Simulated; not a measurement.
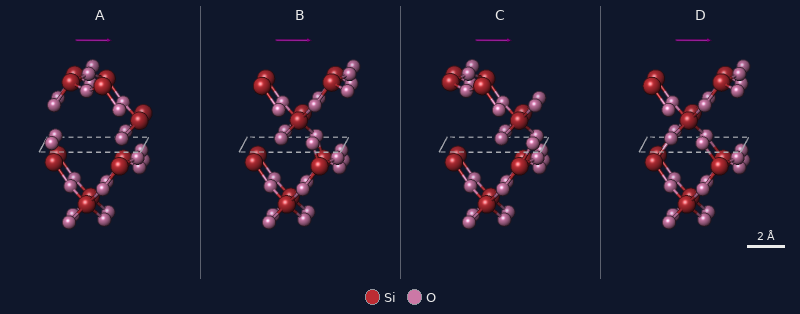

Energy scan for crystalline SiO$_{2}$ (P6_222), in which the crystal above a cut along the (1 0 0) plane of the conventional cell (between a plane of O below and one of O above, 0.92 Å apart) is slid rigidly by fractions of an in-plane lattice vector 5.58 Å long (a generalised stacking fault). One cut stands in each cell, which starts 8.8 Å high; nothing is relaxed, and the dashed outline marks the cut, the arrow on top the direction of slip. The picture is a ball-and-stick view of the layers on both sides of the cut, seen from the side, nearly along the cut plane.

Theory: DFT PBE, scalar-relativistic, plane waves, PAW. Set-up: plane-wave cutoff 420 eV; k-point mesh 5 × 4 × 3; occupations gaussian; smearing width 0.05 eV; no spin polarisation. Energies (free energies at the smearing named) are counted from the relaxed crystal.

**Order these geometries by energy, lowest first.**

Lowest first: D (the slip 0.00, 0 mJ/m²), B (the slip 0.10, 1909 mJ/m²), C (the slip 0.30, 6097 mJ/m²), A (the slip 0.50, 7086 mJ/m²). Over the whole scan: the curve starts and ends at zero, since a full lattice vector restores the crystal. Its highest computed point is 7086 mJ/m² at slip 0.50, which the unstable stacking-fault energy of this rigid path equals or slightly exceeds. No local minimum shows among the points, so there is no metastable fault on this line. The path is symmetric about half-way. Relaxation across the fault would lower the values.

Time and hardware: 6 of the runs behind this (PBE single point; inputs of 18 atoms) took 18 to 34 s of wall time each (median 27 s), on 2 threads of Arm Neoverse V2. Launch command: `dft run input.yaml --threads 2 --pin off --max-ram 5120MiB --backend cpu --events-out ev --progress --plain --runs-dir out`. The hosts were shared, so the times are rough. The program was a development build.
